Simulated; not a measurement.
**Two runs on CuO**

System: CuO (4 atoms in the cell).
Method of the first run: DFT PBEsol, scalar-relativistic, plane waves, PAW, spin-polarised.

The structure derives from an entry of the Crystallography Open Database. Text and figures count atoms from 1; the logs count them from 0 in places.

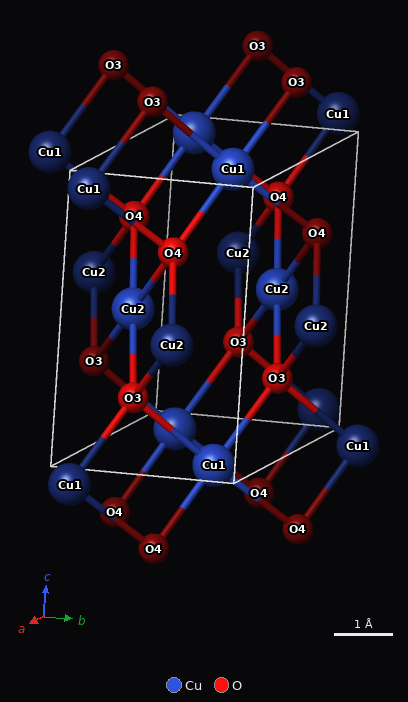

Fig. 1: The structure as given in the input (ball-and-stick view of the cell 2 times as large as that of the calculation, set on its symmetry axes, seen slightly off an axis; neighbours outside the cell are drawn fainter; atoms are numbered from 1 in the order of the input). An atom can appear more than once, as a periodic image. Near neighbours in the periodic cell (some may lie outside the picture): Cu has 4 O at 1.91 to 2.02 Å; O has 4 Cu at 1.91 to 2.02 Å.

### Input file, the first run
```yaml
crystal:
  lattice:
    - [2.34465, -1.7134, 0.0]
    - [2.34465, 1.7134, 0.0]
    - [-0.86055, 0.0, 5.05944]
  atoms:
    - { symbol: Cu, position: [0.0032, 0.4968, 0.0], spin: 1.0 }
    - { symbol: Cu, position: [0.4968, 0.0032, 0.5], spin: -1.0 }
    - { symbol: O, position: [0.5714, 0.4056, 0.2537] }
    - { symbol: O, position: [0.4056, 0.5714, 0.7537] }
basis:
  ecutwfc: 420
kpoints:
  mp_grid: { grid: [16, 16, 8] }
hamiltonian:
  xc: pbesol
scf:
  occupations: { method: gaussian, width: 0.1 }
  lower_state_search: "off"
output:
  forces: true
  stress: true
  eigenvalues: true
  populations: true
magnetization:
  spin_polarized: true
```

Launched with:
```bash
dft run input.yaml --threads 1 --pin off --max-ram 2560MiB --backend cpu --events-out ev --progress --plain --runs-dir out
```

Hardware: 1 thread of Arm Neoverse V1, 24 GiB of memory available, shared host.

### Output, shortened to warnings, some set-up lines, iterations and results (the first run)
```
WARN: the starting moments were not kept: the SCF closed with an absolute magnetisation of 1.1e-5 μB, where they sum to 2 μB in size (2 sites). That is at most 0.1 of that sum. Measured as dr2_m measures the in/out step, that magnetisation stands 1.2e-10 eV from none, at or under the dr2_threshold of 1.0e-7 eV: it is no larger than a step whose dr2_m would equal this threshold. The system may …
Basis set: ecut = 420 eV, 789 PW (Γ), exchange–correlation on 40×40×72 points (8 copies of the dense FFT grid, shifted against one another)
Symmetry: 1 space group operations
k-points: 1028 of 2048 (time reversal used)
Initial density: superposition of atomic densities (chi_scale 0.1, normalization cell, long waves kept (reshape's long-wave potential 0.00 eV rms))
[...]
SCF iter   1: F=—  HF=-14295.861104 eV  |F-HF|=—  |Δ(HF+E_count)|=         —  Δρ=8.22e-2 (↑8.22e-2 ↓8.22e-2)  dr2=4.69e-1  dr2_m=2.14e0  M=0.000 μB ∫|m|=0.671 μB  β_m=0.30  …
SCF iter   2: F=—  HF=-14296.061636 eV  |F-HF|=—  |Δ(HF+E_count)|=   2.01e-1  Δρ=5.83e-2 (↑5.83e-2 ↓5.83e-2)  dr2=2.22e-1  dr2_m=1.06e0  M=0.000 μB ∫|m|=0.677 μB  β_m=0.30  …
SCF iter   3: F=—  HF=-14296.229955 eV  |F-HF|=—  |Δ(HF+E_count)|=   1.68e-1  Δρ=4.12e-2 (↑4.12e-2 ↓4.12e-2)  dr2=8.74e-2  dr2_m=5.66e-1  M=-0.000 μB ∫|m|=0.656 μB  β_m=0.30  …
SCF iter   4: F=—  HF=-14296.313955 eV  |F-HF|=—  |Δ(HF+E_count)|=   8.40e-2  Δρ=2.91e-2 (↑2.91e-2 ↓2.91e-2)  dr2=2.54e-2  dr2_m=3.09e-1  M=0.000 μB ∫|m|=0.633 μB  β_m=0.30  …
SCF iter   5: F=—  HF=-14296.326627 eV  |F-HF|=—  |Δ(HF+E_count)|=   1.27e-2  Δρ=2.25e-2 (↑2.25e-2 ↓2.25e-2)  dr2=4.91e-3  dr2_m=1.88e-1  M=-0.000 μB ∫|m|=0.595 μB  β_m=0.30  …
[... 15 lines ...]
SCF iter  21: F=-14296.363726 eV  HF=-14296.363727 eV  |F-HF|=5.52e-8  |Δ(HF+E_count)|=   2.21e-9  Δρ=6.65e-6 (↑6.20e-6 ↓6.65e-6)  dr2=5.10e-8  dr2_m=2.94e-10  M=0.000 μB …
SCF iter  22: F=-14296.363727 eV  HF=-14296.363727 eV  |F-HF|=3.06e-9  |Δ(HF+E_count)|=   3.17e-9  Δρ=1.88e-6 (↑1.51e-6 ↓1.88e-6)  dr2=3.04e-9  dr2_m=1.95e-10  M=0.000 μB …
SCF iter  23: F=-14296.363727 eV  HF=-14296.363727 eV  |F-HF|=2.47e-10  |Δ(HF+E_count)|=  1.27e-10  Δρ=8.86e-7 (↑4.34e-7 ↓8.86e-7)  dr2=3.11e-10  dr2_m=9.55e-11  M=0.000 μB …
SCF iter  24: F=-14296.363727 eV  HF=-14296.363727 eV  |F-HF|=3.09e-11  |Δ(HF+E_count)|=  1.82e-11  Δρ=3.71e-7 (↑3.71e-7 ↓1.70e-7)  dr2=3.31e-11  dr2_m=1.87e-11  M=0.000 μB …
SCF 1 converged in 24 iterations: F = -14296.363727 eV  dr2 = 3.31e-11
SCF converged after 24 iterations
Magnetization: 0.0000 μB (25.0000 up, 25.0000 down)
Absolute magnetization: 0.0000 μB (∫|ρ↑−ρ↓|, with the PAW one-centre terms)
Spin contamination: 0.0000 ħ² per cell (⟨S²⟩ above its minimum at these occupations)
Per-site moments (μB) at R_I (Å): [(5.373363495876306e-6, 0.7868002320176343), (1.533778393894106e-6, 0.7868002320176344), (1.90563085926779e-6, 0.7868002320176344), (1.859885800216818e-6, 0.7868002320176343)]
Free energy (F): -14296.363727 eV
Harris-Foulkes:  -14296.363727 eV  (|F-HF|=3.09e-11)
Internal energy: -14296.352447 eV  (E = F + TS)
E sigma→0 (E₀):  -14296.358087 eV
Entropy (-TS):   -0.011279 eV (-2.820 meV/atom)
Fermi energy:    12.026285 eV
--- Per-component energies (eV) ---
  E_band       = -861.429609
  E_kinetic    = 941.351856
  E_local      = -9671.237221  (includes V_loc(G=0)·N_el)
  E_nonlocal   = 883.190942
  E_hartree    = 4182.403372
  E_xc         = -320.482331
  E_vxc        = -413.494754  (∫ρ·V_xc dr)
  E_paw        = -3555.231664  (= ΣΔE_a)
  E_vpaw       = -966.053017  (= ΣTr[D̂ρ^β])
  E_aug_tail   = 0.005397  (compensation charges beyond the density's cutoff)
  E_ewald      = -6756.835779
  E_core_change = 0.482980  (= ΣΔE_core)
  E_smearing   = -0.011279  (= −TS)
  E_closure    = 0.000000  (closes the sum)
  Σ components = -14296.363727   (vs F -14296.363727, Δ=0.00e0)
--- Forces (eV/Å), atoms counted from 1 ---
  atom   1  Cu    -0.59523573     0.32026031     0.22685199
  atom   2  Cu    -0.59523551    -0.32026063     0.22684973
  atom   3  O      0.59523554     0.41012115    -0.22685036
  atom   4  O      0.59523580    -0.41012037    -0.22685118
  max |Σ_I F_I| component: 4.48e-7 eV/Å
--- Stress (GPa, compression-positive) ---
       -3.235536      -0.000001      -1.038743
       -0.000001      -0.438125       0.000001
       -1.038743       0.000001      -4.441220
  P = ⅓ Tr σ = -2.7050 GPa (-27.050 kbar)
--- Löwdin populations: 4 sites ---
  site symbol       q [e]    m [muB]
     0     Cu     18.0096     0.0000
     1     Cu     18.0096     0.0000
     2      O      6.8761     0.0000
     3      O      6.8761     0.0000
  spilling = 0.004572 (of n_electrons = 50.000000)
```

For the second run the input was changed thus:
```diff
-    - { symbol: Cu, position: [0.0032, 0.4968, 0.0], spin: 1.0 }
-    - { symbol: Cu, position: [0.4968, 0.0032, 0.5], spin: -1.0 }
+    - { symbol: Cu, position: [0.0032, 0.4968, 0.0], spin: 2.5 }
+    - { symbol: Cu, position: [0.4968, 0.0032, 0.5], spin: 2.5 }
```

Predict how the results change.

The energy is the same within 0.01 meV per atom. The SCF takes 20 iterations against 24. The irreducible k-points go from 1028 to 554. On the same kind of shared host the second run took about 0.47 times as long.

### Output, shortened to warnings, some set-up lines, iterations and results (the second run)
```
WARN: the starting moments were not kept: the SCF closed with an absolute magnetisation of 2.0e-6 μB, where they sum to 5 μB in size (2 sites). That is at most 0.1 of that sum. Measured as dr2_m measures the in/out step, that magnetisation stands 1.1e-12 eV from none, at or under the dr2_threshold of 1.0e-7 eV: it is no larger than a step whose dr2_m would equal this threshold. The system may …
Basis set: ecut = 420 eV, 789 PW (Γ), exchange–correlation on 40×40×72 points (8 copies of the dense FFT grid, shifted against one another)
Symmetry: 2 space group operations
k-points: 554 of 2048 (time reversal used)
Initial density: superposition of atomic densities (chi_scale 0.1, normalization cell, long waves kept (reshape's long-wave potential 0.00 eV rms))
[...]
SCF iter   1: F=—  HF=-14294.038349 eV  |F-HF|=—  |Δ(HF+E_count)|=         —  Δρ=2.11e-1 (↑2.11e-1 ↓1.82e-1)  dr2=5.20e-1  dr2_m=1.40e1  M=1.611 μB ∫|m|=1.725 μB  β_m=0.30  …
SCF iter   2: F=—  HF=-14295.056135 eV  |F-HF|=—  |Δ(HF+E_count)|=    1.02e0  Δρ=1.56e-1 (↑1.56e-1 ↓1.42e-1)  dr2=2.11e-1  dr2_m=8.10e0  M=1.429 μB ∫|m|=1.536 μB  β_m=0.30  …
SCF iter   3: F=—  HF=-14295.669931 eV  |F-HF|=—  |Δ(HF+E_count)|=   6.14e-1  Δρ=1.15e-1 (↑1.15e-1 ↓9.66e-2)  dr2=1.32e-1  dr2_m=4.16e0  M=1.402 μB ∫|m|=1.506 μB  β_m=0.30  …
SCF iter   4: F=—  HF=-14295.927996 eV  |F-HF|=—  |Δ(HF+E_count)|=   2.58e-1  Δρ=8.71e-2 (↑8.71e-2 ↓7.73e-2)  dr2=4.41e-2  dr2_m=2.51e0  M=1.262 μB ∫|m|=1.361 μB  β_m=0.30  …
SCF iter   5: F=—  HF=-14296.064786 eV  |F-HF|=—  |Δ(HF+E_count)|=   1.37e-1  Δρ=6.65e-2 (↑6.65e-2 ↓6.51e-2)  dr2=2.32e-3  dr2_m=1.61e0  M=1.113 μB ∫|m|=1.207 μB  β_m=0.30  …
[... 11 lines ...]
SCF iter  17: F=—  HF=-14296.363726 eV  |F-HF|=—  |Δ(HF+E_count)|=   1.08e-6  Δρ=3.79e-5 (↑3.79e-5 ↓1.49e-5)  dr2=5.55e-7  dr2_m=7.05e-8  M=-0.001 μB ∫|m|=0.001 μB  β_m=0.92  …
SCF iter  18: F=-14296.363726 eV  HF=-14296.363727 eV  |F-HF|=6.55e-8  |Δ(HF+E_count)|=   1.24e-7  Δρ=1.34e-5 (↑1.34e-5 ↓5.28e-6)  dr2=7.41e-8  dr2_m=1.14e-8  M=-0.000 μB …
SCF iter  19: F=-14296.363727 eV  HF=-14296.363727 eV  |F-HF|=3.37e-10  |Δ(HF+E_count)|=   6.33e-9  Δρ=8.58e-7 (↑5.86e-7 ↓8.58e-7)  dr2=3.19e-10  dr2_m=5.80e-11  M=-0.000 μB …
SCF iter  20: F=-14296.363727 eV  HF=-14296.363727 eV  |F-HF|=9.22e-10  |Δ(HF+E_count)|=  7.57e-10  Δρ=8.57e-7 (↑7.53e-7 ↓8.57e-7)  dr2=7.86e-10  dr2_m=5.77e-12  M=-0.000 μB …
SCF 1 converged in 20 iterations: F = -14296.363727 eV  dr2 = 7.86e-10
SCF converged after 20 iterations
Magnetization: -0.0000 μB (25.0000 up, 25.0000 down)
Absolute magnetization: 0.0000 μB (∫|ρ↑−ρ↓|, with the PAW one-centre terms)
Spin contamination: 0.0000 ħ² per cell (⟨S²⟩ above its minimum at these occupations)
Per-site moments (μB) at R_I (Å): [(-2.9186768776268716e-7, 0.7868002320176343), (-2.918676874770868e-7, 0.7868002320176344), (3.0689090243362645e-7, 0.7868002320176344), (3.0689090243930883e-7, 0.7868002320176343)]
Free energy (F): -14296.363727 eV
Harris-Foulkes:  -14296.363727 eV  (|F-HF|=9.22e-10)
Internal energy: -14296.352447 eV  (E = F + TS)
E sigma→0 (E₀):  -14296.358087 eV
Entropy (-TS):   -0.011279 eV (-2.820 meV/atom)
Fermi energy:    12.026293 eV
--- Per-component energies (eV) ---
  E_band       = -861.429092
  E_kinetic    = 941.352066
  E_local      = -9671.235209  (includes V_loc(G=0)·N_el)
  E_nonlocal   = 883.190606
  E_hartree    = 4182.401523
  E_xc         = -320.482413
  E_vxc        = -413.494860  (∫ρ·V_xc dr)
  E_paw        = -3555.231619  (= ΣΔE_a)
  E_vpaw       = -966.052752  (= ΣTr[D̂ρ^β])
  E_aug_tail   = 0.005397  (compensation charges beyond the density's cutoff)
  E_ewald      = -6756.835779
  E_core_change = 0.482980  (= ΣΔE_core)
  E_smearing   = -0.011279  (= −TS)
  E_closure    = -0.000000  (closes the sum)
  Σ components = -14296.363727   (vs F -14296.363727, Δ=0.00e0)
--- Forces (eV/Å), atoms counted from 1 ---
  atom   1  Cu    -0.59523310     0.32025896     0.22684916
  atom   2  Cu    -0.59523310    -0.32025896     0.22684916
  atom   3  O      0.59523390     0.41012460    -0.22684977
  atom   4  O      0.59523390    -0.41012460    -0.22684977
  max |Σ_I F_I| component: 1.59e-6 eV/Å
--- Stress (GPa, compression-positive) ---
       -3.235681      -0.000000      -1.038726
       -0.000000      -0.438216       0.000000
       -1.038727       0.000000      -4.441360
  P = ⅓ Tr σ = -2.7051 GPa (-27.051 kbar)
--- Löwdin populations: 4 sites ---
  site symbol       q [e]    m [muB]
     0     Cu     18.0096    -0.0000
     1     Cu     18.0096    -0.0000
     2      O      6.8761     0.0000
     3      O      6.8761     0.0000
  spilling = 0.004572 (of n_electrons = 50.000000)
```

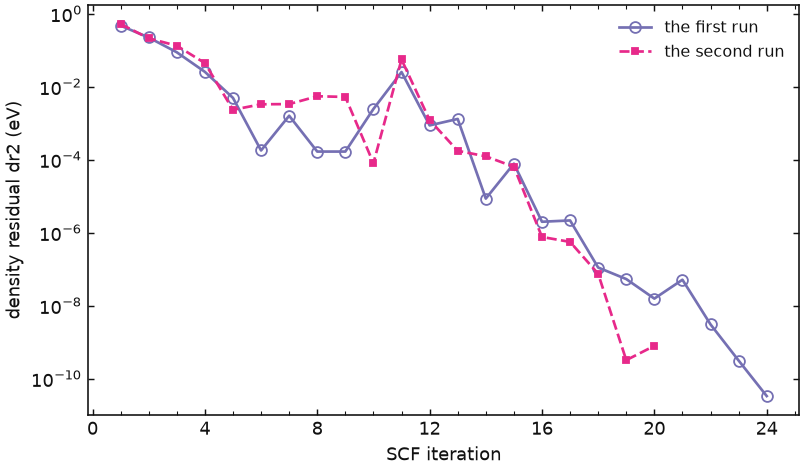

Fig. 2: Convergence of the two runs: density residual dr2 against the SCF iteration. The first run takes 24 iterations in all, and the second run takes 20.

### The two runs side by side

| quantity | the first run | the second run |
| --- | --- | --- |
| outcome | converged | converged |
| free energy per atom (eV) | −3574.0909 | −3574.0909 |
| energy per atom, smearing taken to zero (eV) | −3574.0895 | −3574.0895 |
| gap on the mesh (eV) | 0.00 | 0.00 |
| net moment of the cell (μB) | 0.00 | 0.00 |
| absolute moment of the cell (μB) | 0.00 | 0.00 |
| pressure (GPa) | −2.70 | −2.71 |
| largest force (eV/Å) | 0.758 | 0.758 |
| SCF iterations | 24 | 20 |
| irreducible k-points | 1028 | 554 |
| plane waves at Γ | 789 | 789 |
| wall time (shared host) | 12 min | 5.5 min |

For both runs: Warnings: starting moments were lost or changed.
